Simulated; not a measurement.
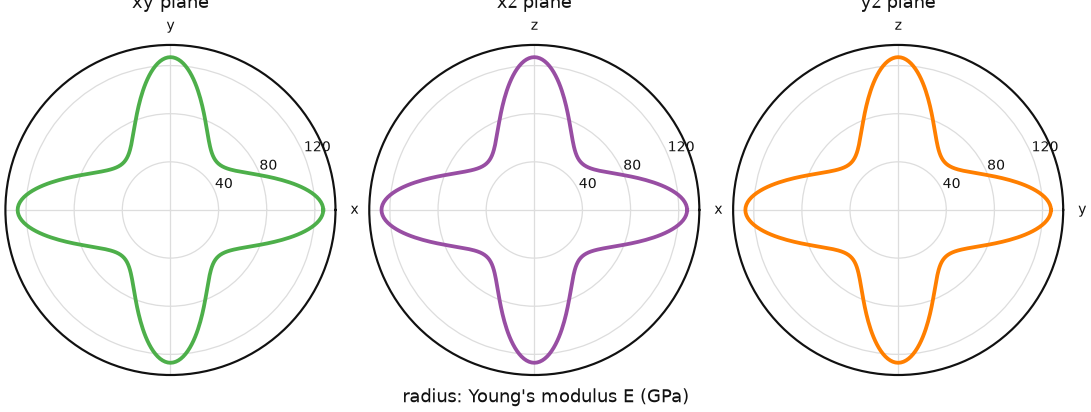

Caption: Young's modulus as a function of direction in the xy, xz and yz planes for SnTe, space group Fm-3m (No. 225).

Over all directions E runs from 47 to 127 GPa, a ratio of 2.7, a strong anisotropy. E is 127 GPa along x, y and z alike, and 47 GPa along the body diagonal x + y + z. The Hill averages are K = 42 GPa and G = 30 GPa; K/G = 1.40.

Method: plane-wave DFT, no spin polarisation; elastic constants in Voigt order on the axes of the given cell. Level: LDA.

- k mesh: 5×5×5
- occupations: fixed
- potentials: built-in PAW
- wave cutoff: 420 eV
- density cutoff: 1680 eV
- program settings: xc grid level 1

Structure:
```xyz
2
Lattice="0.0000 3.1509 3.1509 3.1509 0.0000 3.1509 3.1509 3.1509 0.0000" Properties=species:S:1:pos:R:3 pbc="T T T"
Te    3.1509    3.1509    3.1509
Sn    0.0000    0.0000    0.0000
```

Input file:
```
crystal:
  lattice:
    - [0.0, 3.15085, 3.15085]
    - [3.15085, 0.0, 3.15085]
    - [3.15085, 3.15085, 0.0]
  atoms:
    - { symbol: Te, position: [0.5, 0.5, 0.5] }
    - { symbol: Sn, position: [0.0, 0.0, 0.0] }
hamiltonian:
  xc: lda
  pseudopotentials: { kind: paw }
kpoints:
  mp_grid: { grid: [5, 5, 5] }
scf:
  occupations: { method: fixed }
output:
  forces: true
  stress: true
elastic:
  mode: relaxed_ion
  stencil: two_point
```

Command:
```bash
dft run input.yaml --threads 2 --pin off --max-ram 5632MiB --backend cpu --events-out ev --progress --plain --runs-dir out
```

The LDA elastic-constant run behind this (2 atoms in its input) took 3.1 s of wall time on 2 threads of Intel Xeon Platinum 8488C (Sapphire Rapids), with a peak memory of 0.41 GiB. The host was shared with other jobs. The program was a development build.
